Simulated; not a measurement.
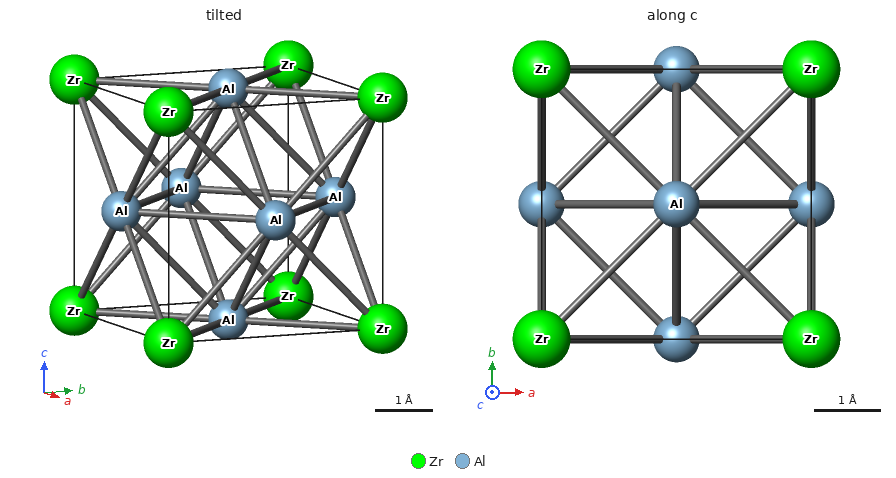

The crystal in a ball-and-stick representation, seen slightly off an axis and along the c axis. The frame is the conventional unit cell; atoms at its boundary are shown with their periodic copies. Cell: a = 4.10 Å, b = 4.10 Å, c = 4.10 Å, α = 90.00°, β = 90.00°, γ = 90.00°.

Provenance: a structure listed in the Materials Project. Earlier steps of the study may have refined or changed the cell and positions. A calculation with the program used it as input.

> State composition, symmetry and coordination.

The material is ZrAl$_{3}$. Space group: Pm-3m (No. 221). Lattice: primitive cubic. In terms of structure types, this is Cu₃Au (L1₂) type. Content of the cell: 1 Zr, 3 Al (Z = 1). By contacts within bonding range, the coordination numbers are Zr 12 and Al 12.

Theory: DFT PBE, scalar-relativistic, plane waves, PAW. Numerical settings: E_cut = 420 eV, k-grid 10×10×10, Gaussian smearing of 0.1 eV, no spin polarisation.

> Does it come out as a metal, or with a gap?

A metal: bands cross the Fermi level.

> What net charge does each kind of atom have (Bader)?

Zr +0.69 e; Al -0.23 e.

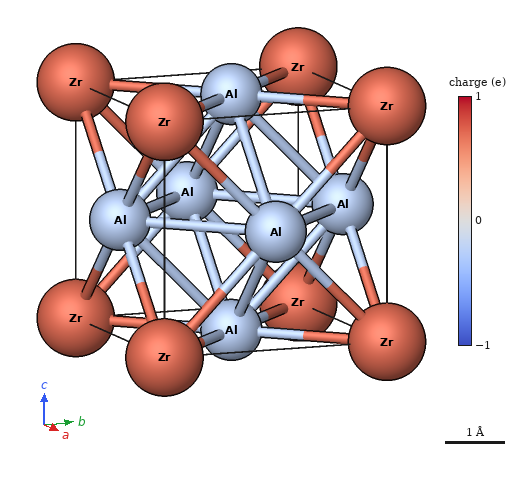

The atoms coloured by those charges. The run's cell of 4 atoms is drawn.

> Can this geometry be taken as optimised?

Yes. All forces vanish to within 0.01 eV/Å. The pressure is 0.0 GPa, close to zero.

The PBE single point behind this (4 atoms in its input) took 21 s (wall time) on one thread of AMD EPYC 9R45 (Zen 5). Launch command: `dft run input.yaml --threads 1 --pin off --max-ram 2560MiB --backend cpu --events-out ev --progress --plain --runs-dir out`. The host was shared, so the time is rough. The program was a development build.
